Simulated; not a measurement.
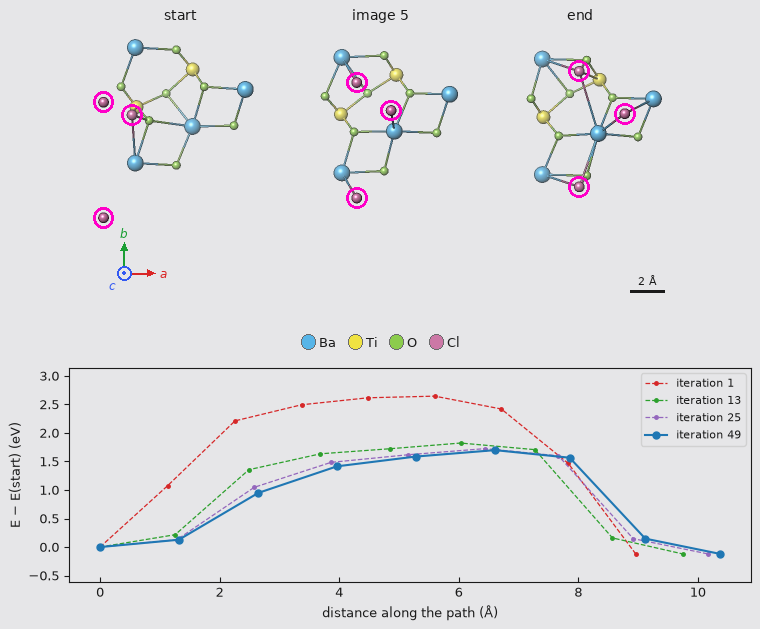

A nudged-elastic-band calculation for Cl2 on BaTiO3(110) (32 atoms in the cell). Images are numbered from 0 (start) to 8 (end). The plot follows the band through its iterations. A ball-and-stick model of the atoms within 5.9 Å of the middle of the path, seen along the c axis. The atoms that move most are ringed. Bonds to atoms that aren't drawn are left out.

Theory: DFT PBE, scalar-relativistic, plane waves, PAW. Settings: plane-wave cutoff 420 eV; k-point mesh 1 × 2 × 1; Gaussian smearing 0.05 eV; 9 atoms held fixed; 7 movable images; climbing image; force threshold 0.05 eV/Å; iteration limit 49; optimiser L-BFGS; starting path by image-dependent pair potential; end points relaxation cut short.

**Did the band converge, and can the barrier be trusted?**

The result isn't final. The band hadn't converged when the run stopped after 49 iterations. The barrier read from it is provisional, though the highest image hardly moved in the last two iterations. The end points weren't fully relaxed, which shifts the zero of the barriers. The first iteration put the highest image at 2.64 eV. The energy climbs by 1.70 eV to image 5 and then falls by 1.82 eV, so the end point sits at −0.12 eV.

Limits of the set-up: the periodic images lie only 7.0 Å apart, so the values are limited by the cell's size.

Cost: 79 min on 4 threads of Arm Neoverse V1, on a shared host, peak memory 5.6 GiB.

PAW datasets: the set soft_1.
